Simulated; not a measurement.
A series of calculations on ZnS and related structures

### Relaxation

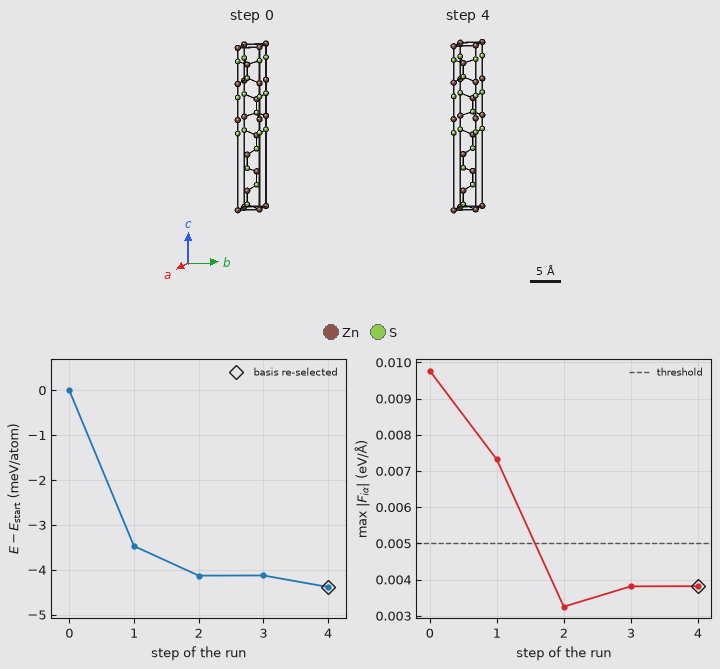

First and last geometry of a relaxation of a crystal of ZnS (set up in R3m), with the history of the run. Style: ball-and-stick. Shown: the conventional cell (3 times the calculation's cell), slightly off an axis. Lengths and directions refer to the drawn axes.

These are results of an electronic-structure code, DFT PBE, scalar-relativistic, plane waves, PAW, not measurements.

Input
```yaml
crystal:
  lattice:
    - [1.9030712007, 1.09873867, 9.3519478348]
    - [-1.9030712007, 1.09873867, 9.3519478348]
    - [0.0, -2.19747734, 9.3519478348]
  atoms:
    - { symbol: Zn, position: [0.99997114, 0.99997114, 0.99997114] }
    - { symbol: Zn, position: [0.22226941, 0.22226941, 0.22226941] }
    - { symbol: Zn, position: [0.44461344, 0.44461344, 0.44461344] }
    - { symbol: S, position: [0.08326717, 0.08326717, 0.08326717] }
    - { symbol: S, position: [0.5278423, 0.5278423, 0.5278423] }
    - { symbol: S, position: [0.30536254, 0.30536254, 0.30536254] }
basis:
  ecutwfc: 420
kpoints:
  mp_grid: { grid: [12, 12, 12] }
hamiltonian:
  xc: pbe
scf:
  occupations: { method: gaussian, width: 0.02 }
output:
  forces: true
  stress: true
  eigenvalues: true
relax:
  adjacent_minimum: "off"
  f_tol: 0.005
  max_steps: 80
  cell: { stress_tol: 0.05 }
```

Run as
```bash
dft run input.yaml --threads 4 --pin off --max-ram 8192MiB --backend cpu --events-out ev --progress --plain --runs-dir out
```

**Read the history and describe the run.**

It converged. The atoms keep their places relative to the cell (all moves are under 0.005 Å). Cell: a = b 3.806 → 3.846 Å (+1.1 %), c 28.056 → 28.348 Å (+1.0 %). Volume +3.2 %. Near-neighbour distances that change, for instance: Zn1–S4 2.337 → 2.362 Å, Zn1–S6 2.333 → 2.357 Å. The space group stays R3m (No. 160). Over 3 accepted moves (4 points after the start) the energy falls by 4.4 meV per atom. Largest force component: 0.0098 eV/Å at the start, 0.0038 eV/Å at the end. Pressure: 2.32 GPa at the start and 0.00 GPa at the end. At 1 point the geometry stayed and the basis and grid were re-selected for the new cell (energy shift of 0.3 meV per atom at most each time).

### Relaxation

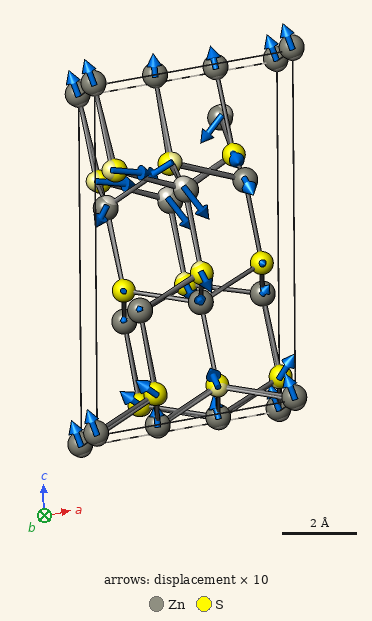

A relaxation of a defect cell of composition Zn10S9. The starting structure is drawn faded, the final one solid; blue arrows show the displacements, magnified 10 times.

A ball-and-stick model of the cell of the calculation, reduced to other axes, seen from a free direction. Lengths and directions refer to the drawn axes.

Case: Zn interstitial, charge +0, atoms relaxed.

Level of theory: DFT PBE, scalar-relativistic, plane waves, PAW. Settings: plane-wave cutoff 420 eV; k-point mesh 2 × 2 × 2; occupations gaussian; smearing width 0.02 eV; no spin polarisation; atoms relaxed in a fixed cell; force threshold 0.02 eV/Å; at most 60 steps.

Q: What did the optimiser do to the structure, and how much energy did it gain?

A: Over 5 geometry steps the energy falls by 0.351 eV per cell of the calculation. The largest force component goes from 1.1 to 0.003 eV/Å. The atom that moves furthest is an S atom (0.13 Å roughly along +a). By element the largest moves are S 0.13 Å, Zn 0.12 Å. The lattice vectors keep their values. Some distances before and after: S–Zn 2.915 → 3.101 Å, S–Zn 2.456 → 2.605 Å, S–Zn 2.362 → 2.473 Å, S–Zn 2.508 → 2.592 Å. Among the angles between lasting bonds that change: Zn–S–Zn 109.3° → 102.7°, S–Zn–S 109.3° → 115.1°, Zn–S–Zn 109.6° → 115.2°. Cost: 29 s on 4 threads of Arm Neoverse V2, with other jobs on the host, peak memory 1.2 GiB.

Limits of the set-up: the periodic images lie only 6.7 Å apart, so the values are limited by the cell's size.

### Path

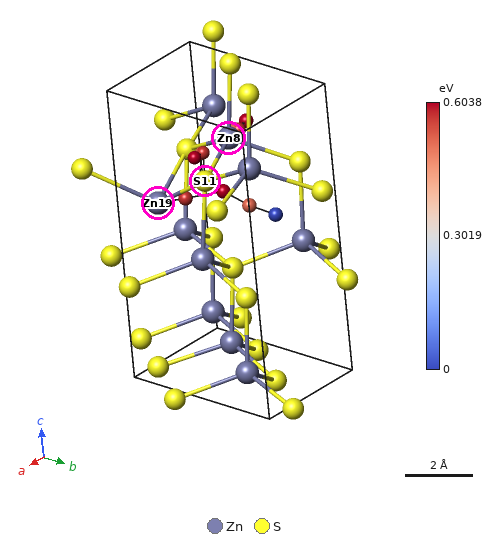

NEB run on a defect cell of composition Zn10S9 (19 atoms in the cell). Images are numbered from 0 (start) to 4 (end). The start is drawn whole; smaller spheres mark the moving atoms (Zn, S) in the later images, joined by lines and coloured by the energy of the image relative to the start. Style: ball-and-stick. Shown: the reduced simulation cell (origin moved), slightly off an axis. The atoms that move most are ringed. Lengths and directions refer to the drawn axes. Bonds to atoms that aren't drawn are left out.

Level of theory: DFT PBE, scalar-relativistic, plane waves, PAW. Set-up: plane-wave cutoff 420 eV; k-point mesh 2 × 2 × 2; Gaussian smearing 0.02 eV; 3 movable images; climbing image.

Q: What moves, how far, and at what cost in energy?

A: A Zn atom travels furthest, 3.85 Å from end to end, along [−1 2 0], on a path that bends up to 0.55 Å away from the straight line. At the highest image its nearest neighbour (Zn) is 2.34 Å away, against 2.57 Å at the start, and the surrounding atoms stand up to 1.32 Å off the mean of their end positions. The barrier is about 0.60 eV in both directions, with image 2 at the top; the ends have the same energy. The band converged in 36 iterations, with a climbing image at the top.

Limits of the set-up: the periodic images lie only 6.7 Å apart, so the values are limited by the cell's size.
